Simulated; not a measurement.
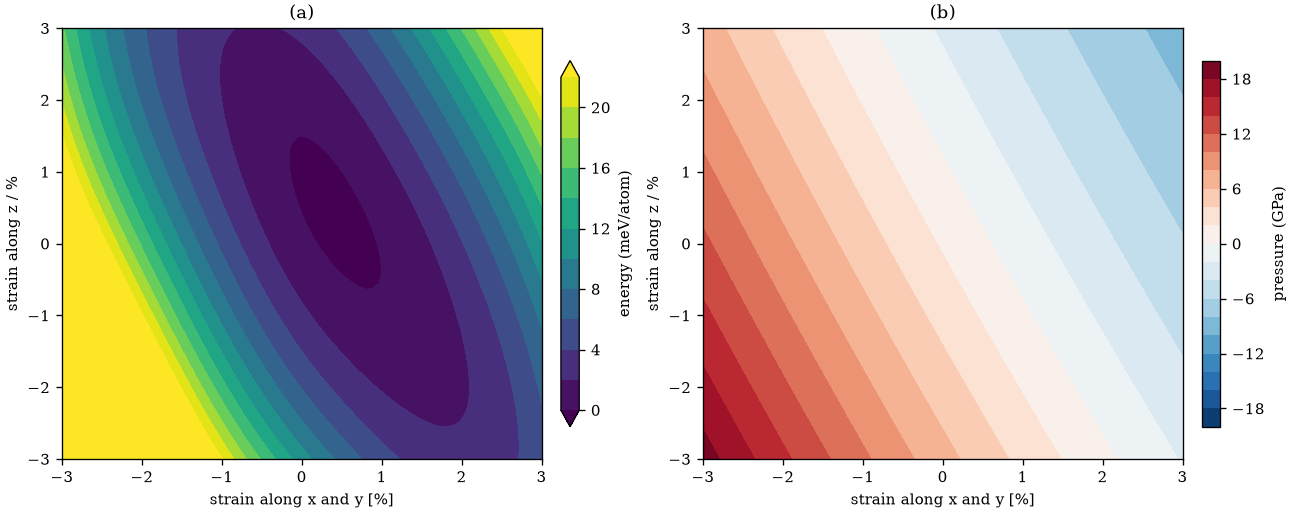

Cu (Fm-3m, No. 225; 1 atom in the cell). The cell is strained homogeneously, by one strain along x and y and another along z, with fractional coordinates fixed (x, y and z along the cube axes). First axis: strain along x and y. Second axis: strain along z. The scan uses a 5 × 5 grid. Points are written as (first, second). Energies: meV/atom, counted from the lowest grid point. The reference cell is the one listed in the database, not relaxed at this level. All numbers below come from DFT PBE, scalar-relativistic, plane waves, PAW. Settings: cutoff 420 eV, k-mesh 22×22×22, gaussian smearing 0.15 eV, no spin polarisation.

Panel (a) is the energy; panel (b) is the computed pressure, in GPa.

In the figure: filled contours, one colour for all values above the top of the scale. Between grid points the surface is interpolated.

**How does the pressure vary over the map, and what is it at the lowest grid point?**

It runs from −8.9 GPa at (3.0 %, 3.0 %) to 19.0 GPa at (−3.0 %, −3.0 %). At the lowest grid point, (0.0 %, 1.5 %), it is −0.4 GPa.
